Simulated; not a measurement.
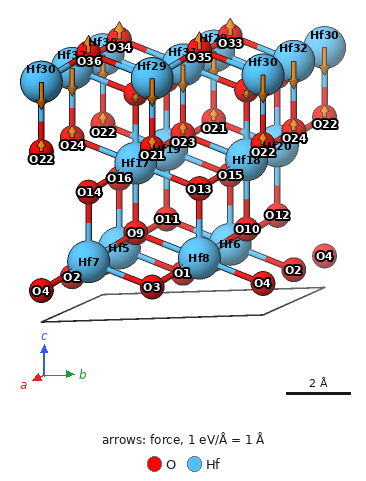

Starting geometry of a slab of composition HfO₂ (cut from the Fm-3m phase) with the computed forces as orange arrows. The picture is a ball-and-stick view of the cell of the calculation, outlined in the plane, without the vacuum, seen slightly off an axis.

Case: clean slab, lower half held. The slab is the (1 1 1) face of HfO2. 16 atoms are held fixed.

These are results of DFT PBE, scalar-relativistic, plane waves, PAW, not measurements. (plane-wave cutoff 420 eV; k-point mesh 6 × 6 × 1; occupations gaussian; smearing width 0.05 eV; no spin polarisation; dipole correction; atoms relaxed in a fixed cell; force threshold 0.03 eV/Å; at most 70 steps)

Question: What follows when this structure is relaxed?

Answer: It isn't relaxed: the largest force vector, on Hf atoms, is 0.91 eV/Å. The final displacements follow the starting forces only in part (cosine between the two patterns 0.68). After 4 geometry steps the energy has fallen by 0.141 eV per cell of the calculation. The largest force component left free by the constraints goes from 0.91 to 0.0004 eV/Å. The largest moves, 0.060 Å, are those of Hf atoms. Largest moves by element: Hf 0.060 Å, O 0.058 Å. The lattice vectors keep their values. Some distances before and after: Hf–O 2.207 → 2.150 Å, Hf–O 2.207 → 2.226 Å. The run took 7.2 min on 8 threads of Arm Neoverse N1 (shared host), peak memory 7.8 GiB.
